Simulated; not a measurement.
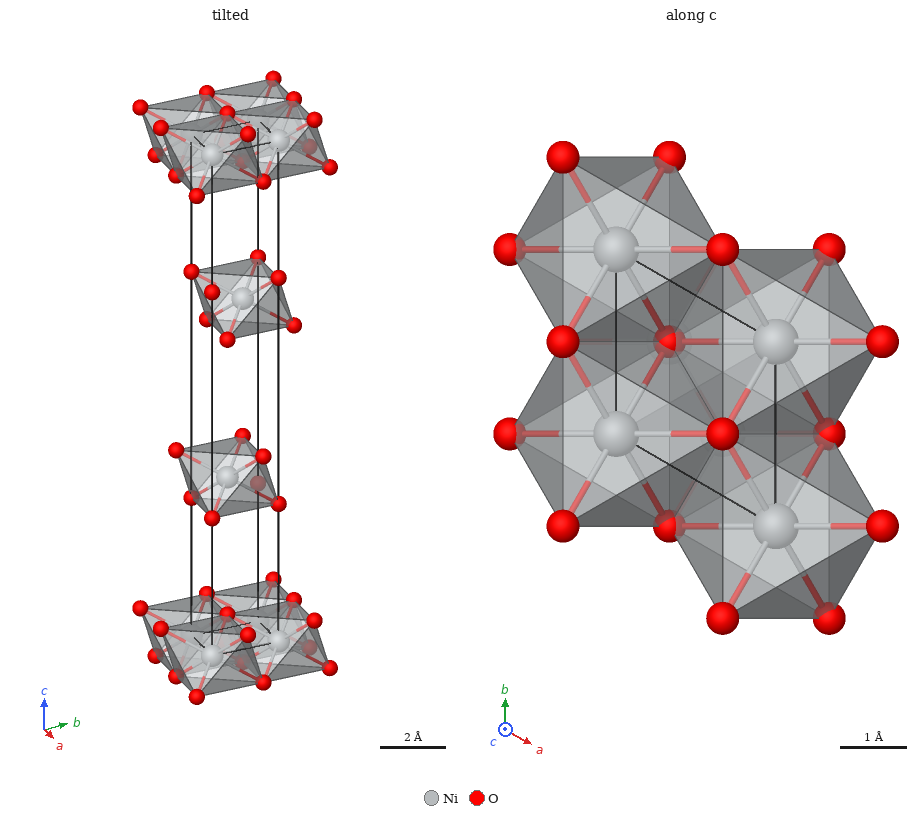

The figure gives a polyhedral picture of the atoms, viewed slightly off an axis and along the c axis. The conventional unit cell is outlined; an atom on or near a face, edge or corner is repeated at each equivalent position. Some neighbours outside the box are added.

NiO$_{2}$, cadmium chloride (CdCl₂) type, space group R-3m (No. 166), a = 2.821 Å, b = 2.821 Å, c = 15.960 Å, α = 90.00°, β = 90.00°, γ = 120.00°. Its origin is a structure as deposited in the Crystallography Open Database. Earlier steps of the study, as a rule a relaxation of our own, may have changed the cell and positions, so they can lie some per cent off the listed ones. The program was used for an electronic-structure calculation on it.

This one geometry was computed with an electronic-structure code (DFT, plane waves, PAW) at three levels of theory: r2SCAN, PBE+U (U_eff = 6.20 eV on Ni d) and PBE.

Which level gives the highest pressure at this volume, and what does that say about its equilibrium volume?

Answer. Highest: PBE+U (U_eff = 6.20 eV on Ni d) (0.8 GPa), which points to the largest equilibrium volume. Lowest, with the smallest volume: r2SCAN (-6.8 GPa). Levels within 0.5 GPa of each other can't be told apart.

How does the band gap change with the level of theory?

Answer. PBE: a gap of 1.15 eV, indirect; r2SCAN: a gap of 1.60 eV, indirect; PBE+U (U_eff = 6.20 eV on Ni d): a gap of 1.63 eV, indirect.

Collect the results in a table.

Answer.
| level | cutoff (eV) | k-mesh of the run's cell | gap (eV) | pressure (GPa) |
| --- | --- | --- | --- | --- |
| r2SCAN | 500 | 12×12×12 | 1.60 | -6.8 |
| PBE+U (U_eff = 6.20 eV on Ni d) | 420 | 12×12×12 | 1.63 | 0.8 |
| PBE | 420 | 12×12×12 | 1.15 | 0.0 |

Gaps are taken on the k-mesh, the band path or extra points of each run.

Wall times with 3 atoms in the input: PBE single point, 45 s; PBE+U single point, 57 s; r2SCAN single point, 67 s. They ran on one thread of Arm Neoverse V2. Launch command: `dft run input.yaml --threads 1 --pin off --max-ram 2560MiB --backend cpu --events-out ev --progress --plain --runs-dir out`. This isn't a like-for-like benchmark. The hosts were shared, so the times are rough. The program was a development build.
